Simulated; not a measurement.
**Band-structure calculation, with input and output: ZrPbO₃ (part 2 of 2)**

Continued. System: ZrPbO₃ (Pnma, 20 atoms in the cell). Method: DFT PBEsol, scalar-relativistic, plane waves, PAW, no spin polarisation; cutoff 420 eV, 4×4×4 k-mesh, Gaussian smearing of 0.02 eV. The structure derives from a Materials Project entry.

Geometry of the input (Å; fractional positions):
```
5.8282  0.0000  0.0000
0.0000  8.2206  0.0000
0.0000  0.0000  5.8103
Zr 0.0000  0.0000  0.0000
Zr 0.0000  0.5000  0.0000
Zr 0.5000  0.0000  0.5000
Zr 0.5000  0.5000  0.5000
Pb 0.5201  0.2500  0.0064
Pb 0.0201  0.2500  0.4936
Pb 0.9799  0.7500  0.5064
Pb 0.4799  0.7500  0.9936
O  0.0115  0.7500  0.0716
O  0.2847  0.0377  0.2149
O  0.2847  0.4623  0.2149
O  0.7847  0.0377  0.2851
O  0.7847  0.4623  0.2851
O  0.5115  0.7500  0.4284
O  0.4885  0.2500  0.5716
O  0.2153  0.5377  0.7149
O  0.2153  0.9623  0.7149
O  0.7153  0.5377  0.7851
O  0.7153  0.9623  0.7851
O  0.9885  0.2500  0.9284
```

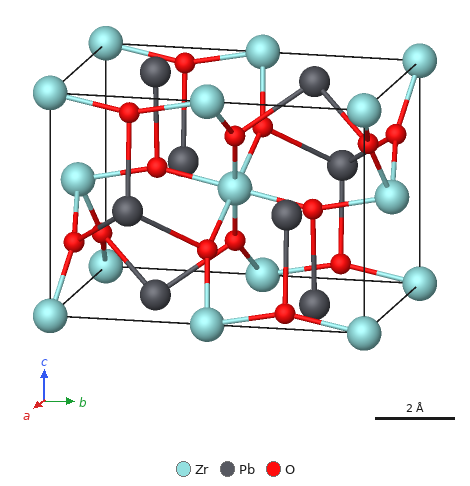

The structure (ball-and-stick view of the cell of the calculation, seen slightly off an axis). An atom can appear more than once, as a periodic image.

## The program's output, continued
```
--- Forces (eV/Å), atoms counted from 1 ---
  atom   1  Zr     0.00000000    -0.00000000     0.00000000
  atom   2  Zr     0.00000000    -0.00000000    -0.00000000
  atom   3  Zr     0.00000000     0.00000000     0.00000000
  atom   4  Zr     0.00000000    -0.00000000     0.00000000
  atom   5  Pb     0.00020535    -0.00000000    -0.00022586
  atom   6  Pb     0.00020535    -0.00000000     0.00022586
  atom   7  Pb    -0.00020535     0.00000000    -0.00022586
  atom   8  Pb    -0.00020535     0.00000000     0.00022586
  atom   9  O      0.00021100     0.00000000    -0.00035665
  atom  10  O     -0.00005594     0.00010635    -0.00000695
  atom  11  O     -0.00005594    -0.00010635    -0.00000695
  atom  12  O     -0.00005594     0.00010635     0.00000695
  atom  13  O     -0.00005594    -0.00010635     0.00000695
  atom  14  O      0.00021100     0.00000000     0.00035665
  atom  15  O     -0.00021100    -0.00000000    -0.00035665
  atom  16  O      0.00005594     0.00010635    -0.00000695
  atom  17  O      0.00005594    -0.00010635    -0.00000695
  atom  18  O      0.00005594     0.00010635     0.00000695
  atom  19  O      0.00005594    -0.00010635     0.00000695
  atom  20  O     -0.00021100    -0.00000000     0.00035665
  max |Σ_I F_I| component: 7.05e-19 eV/Å
--- Stress (GPa, compression-positive) ---
       -0.002221      -0.000000       0.000000
       -0.000000      -0.004954       0.000000
        0.000000       0.000000      -0.001601
  P = ⅓ Tr σ = -0.0029 GPa (-0.029 kbar)
--- Band table (eV; the first three rows and the last of 27) ---
  k-point 0: bands = ["-37.2521", "-37.2481", "-37.2443", "-37.2404", "-15.7018", "-15.6936", "-15.6862", "-15.6808", "-15.6774", "-15.6694", "-15.4369", "-15.4334", "-15.4333", "-15.4264", "-15.4201", "-15.4153", "-7.0639", "-6.7520", "-6.6926", "-6.5968", "-6.5473", "-6.4555", "-5.9415", "-5.9411", "-5.8807", "-5.7888", "-5.6595", "-5.5616", "-5.2213", "-5.2050", "-5.2035", "-5.1866", "-5.1808", "-5.1807", "-5.1752", "-5.1368", "-5.1137", "-5.1129", "-5.1070", "-5.0991", "-5.0388", "-5.0375", "-5.0363", "-4.9018", "-4.8896", "-4.6451", "-4.5988", "-4.5907", "2.5713", "3.2095", "3.8100", "4.1523", "5.2166", "5.2172", "5.2387", "5.8806", "5.9041", "5.9654", "5.9662", "6.0123", "6.3209", "7.0654", "7.1081", "7.2177", "7.2801", "7.3845", "7.4225", "7.5589", "7.8058", "7.8391", "7.9941", "8.2642", "8.4337", "8.6767", "8.7956", "8.8293", "8.8568", "9.1213", "9.1881", "9.2060", "9.2414", "9.2699", "9.2958", "9.4495", "9.5242", "9.6326", "9.6625", "10.3259", "12.9342", "13.4737", "13.4861", "13.5035", "13.6742", "14.8583", "14.8583", "14.9056", "14.9757", "15.0046", "15.2684", "15.4428", "15.7133", "15.9696", "16.1493", "16.1980", "16.3711", "16.4095", "16.4931", "16.6132", "16.7292", "16.9764", "17.0923", "17.1069", "17.7128", "17.7237", "17.8278", "18.1754", "19.7041", "19.9206", "20.2791", "20.3982", "20.4417", "20.4779", "20.6528", "21.4277", "21.4554", "21.4930", "21.5424", "21.9510", "22.0163", "23.2392", "23.3759", "23.6059", "23.7416", "23.8981", "23.9925", "24.1584", "24.5223", "24.8083"]
  k-point 1: bands = ["-37.2510", "-37.2470", "-37.2455", "-37.2416", "-15.6957", "-15.6840", "-15.6548", "-15.6462", "-15.6458", "-15.6424", "-15.4746", "-15.4718", "-15.4670", "-15.4659", "-15.4263", "-15.4176", "-6.9146", "-6.6725", "-6.6210", "-6.4871", "-6.4722", "-6.3709", "-6.0301", "-5.9945", "-5.8405", "-5.7911", "-5.7903", "-5.7307", "-5.2214", "-5.2064", "-5.2035", "-5.1888", "-5.1858", "-5.1827", "-5.1763", "-5.1727", "-5.1348", "-5.1288", "-5.0818", "-5.0704", "-5.0641", "-5.0206", "-4.9930", "-4.9887", "-4.8591", "-4.7145", "-4.6894", "-4.6753", "2.7351", "3.0560", "3.3162", "3.7946", "5.4417", "5.5194", "5.9098", "6.0117", "6.0846", "6.1635", "6.3176", "6.3504", "6.5511", "6.9738", "7.0705", "7.3607", "7.3931", "7.4157", "7.4589", "7.5958", "7.7594", "7.7990", "7.9392", "8.0867", "8.5052", "8.5126", "8.5846", "8.7329", "8.7814", "8.8043", "8.9083", "9.0417", "9.1653", "9.1714", "9.1844", "9.2266", "9.5118", "9.6487", "9.8392", "9.9346", "13.4074", "13.7666", "13.7743", "13.9044", "13.9534", "14.3804", "14.7514", "14.8327", "14.8897", "15.0354", "15.1171", "15.4281", "15.5403", "15.7988", "15.8616", "15.8991", "15.9404", "16.0936", "16.2210", "16.2553", "16.4265", "16.7758", "16.8875", "16.8989", "17.9799", "18.0809", "18.1545", "18.2581", "19.8825", "20.2115", "20.5347", "20.7972", "20.9644", "20.9839", "21.1165", "21.2344", "21.5153", "21.7585", "22.0788", "22.1985", "22.4355", "22.9778", "23.1495", "23.2705", "23.8079", "23.9866", "24.3084", "24.3383", "24.4600", "24.8350"]
  k-point 2: bands = ["-37.2482", "-37.2482", "-37.2443", "-37.2443", "-15.6879", "-15.6879", "-15.5686", "-15.5686", "-15.5617", "-15.5617", "-15.5585", "-15.5585", "-15.5554", "-15.5554", "-15.4226", "-15.4226", "-6.6973", "-6.6973", "-6.3353", "-6.3353", "-6.2539", "-6.2539", "-6.1359", "-6.1359", "-6.0979", "-6.0979", "-5.7513", "-5.7513", "-5.2154", "-5.2154", "-5.2009", "-5.2009", "-5.1927", "-5.1927", "-5.1815", "-5.1815", "-5.1489", "-5.1489", "-5.0633", "-5.0633", "-5.0289", "-5.0289", "-4.9888", "-4.9888", "-4.8216", "-4.8216", "-4.7877", "-4.7877", "2.9716", "2.9716", "3.1866", "3.1866", "5.9225", "5.9225", "5.9489", "5.9489", "6.3944", "6.3944", "6.8040", "6.8040", "7.1863", "7.1863", "7.1895", "7.1895", "7.2691", "7.2691", "7.3985", "7.3985", "7.7544", "7.7544", "7.9915", "7.9915", "8.2258", "8.2258", "8.5012", "8.5012", "8.6977", "8.6977", "8.9587", "8.9587", "8.9974", "8.9974", "9.1185", "9.1185", "9.3976", "9.3976", "9.8747", "9.8747", "14.1959", "14.1959", "14.2466", "14.2466", "14.3663", "14.3663", "14.4567", "14.4567", "14.4729", "14.4729", "15.0195", "15.0195", "15.1923", "15.1923", "15.5900", "15.5900", "15.7854", "15.7854", "16.2373", "16.2373", "16.5646", "16.5646", "16.7640", "16.7640", "18.2064", "18.2064", "19.2846", "19.2846", "19.3929", "19.3929", "20.5376", "20.5376", "21.0910", "21.0910", "21.4776", "21.4776", "22.6780", "22.6780", "22.8684", "22.8684", "23.0737", "23.0737", "23.3037", "23.3037", "23.4560", "23.4560", "23.9510", "23.9510", "23.9550", "23.9550"]
  k-point 26: bands = ["-37.2462", "-37.2462", "-37.2462", "-37.2462", "-15.6936", "-15.6936", "-15.6936", "-15.6936", "-15.5585", "-15.5585", "-15.5585", "-15.5585", "-15.4225", "-15.4225", "-15.4225", "-15.4225", "-6.6882", "-6.6882", "-6.6882", "-6.6882", "-6.1171", "-6.1171", "-6.1171", "-6.1171", "-5.7671", "-5.7671", "-5.7671", "-5.7671", "-5.2047", "-5.2047", "-5.2047", "-5.2047", "-5.1949", "-5.1949", "-5.1949", "-5.1949", "-5.0681", "-5.0681", "-5.0681", "-5.0681", "-5.0277", "-5.0277", "-5.0277", "-5.0277", "-4.8803", "-4.8803", "-4.8803", "-4.8803", "2.9019", "2.9019", "2.9019", "2.9019", "5.9167", "5.9167", "5.9167", "5.9167", "6.8838", "6.8838", "6.8838", "6.8838", "7.2996", "7.2996", "7.2996", "7.2996", "7.4215", "7.4215", "7.4215", "7.4215", "7.8015", "7.8015", "7.8015", "7.8015", "8.2488", "8.2488", "8.2488", "8.2488", "8.9294", "8.9294", "8.9294", "8.9294", "8.9931", "8.9931", "8.9931", "8.9931", "9.7571", "9.7571", "9.7571", "9.7571", "13.8011", "13.8011", "13.8011", "13.8011", "14.3209", "14.3209", "14.3209", "14.3209", "14.7746", "14.7746", "14.7746", "14.7746", "15.3901", "15.3901", "15.3901", "15.3901", "16.1965", "16.1965", "16.1965", "16.1965", "16.4287", "16.4287", "16.4287", "16.4287", "18.1231", "18.1231", "18.1231", "18.1231", "20.3574", "20.3574", "20.3574", "20.3574", "21.9157", "21.9157", "21.9157", "21.9157", "22.4352", "22.4352", "22.4352", "22.4352", "23.0922", "23.0922", "23.0922", "23.0922", "24.2672", "24.2672", "24.2672", "24.2672", "24.5517", "24.5517"]
--- Löwdin populations: 20 sites ---
  site symbol       q [e]
     0     Zr     10.6575
     1     Zr     10.6575
     2     Zr     10.6575
     3     Zr     10.6575
     4     Pb     13.0552
     5     Pb     13.0552
     6     Pb     13.0552
     7     Pb     13.0552
     8      O      6.7007
     9      O      6.7004
    10      O      6.7004
    11      O      6.7004
    12      O      6.7004
    13      O      6.7007
    14      O      6.7007
    15      O      6.7004
    16      O      6.7004
    17      O      6.7004
    18      O      6.7004
    19      O      6.7007
  spilling = 0.004222 (of n_electrons = 176.000000)
```

## Summary

| quantity | value |
| --- | --- |
| outcome | converged |
| space group (tolerance 0.01 Å) | Pnma (62) |
| electrons treated | 176 |
| free energy | −70284.2226 eV |
| Fermi energy | 11.630 eV |
| gap on the k-point mesh | 2.61 eV |
| gap on the band path | 2.61 eV |
| pressure | 0.00 GPa |
| largest force (length of the vector) | under 0.001 eV/Å |
| hardware | 4 threads of AMD EPYC (Zen 3), 189 GiB of memory available, shared host |
| wall time | 3.7 min (CPU time 15 min) |
| peak memory | 2.9 GiB |

## Notes

Spin–orbit coupling is left out, which matters for Pb.
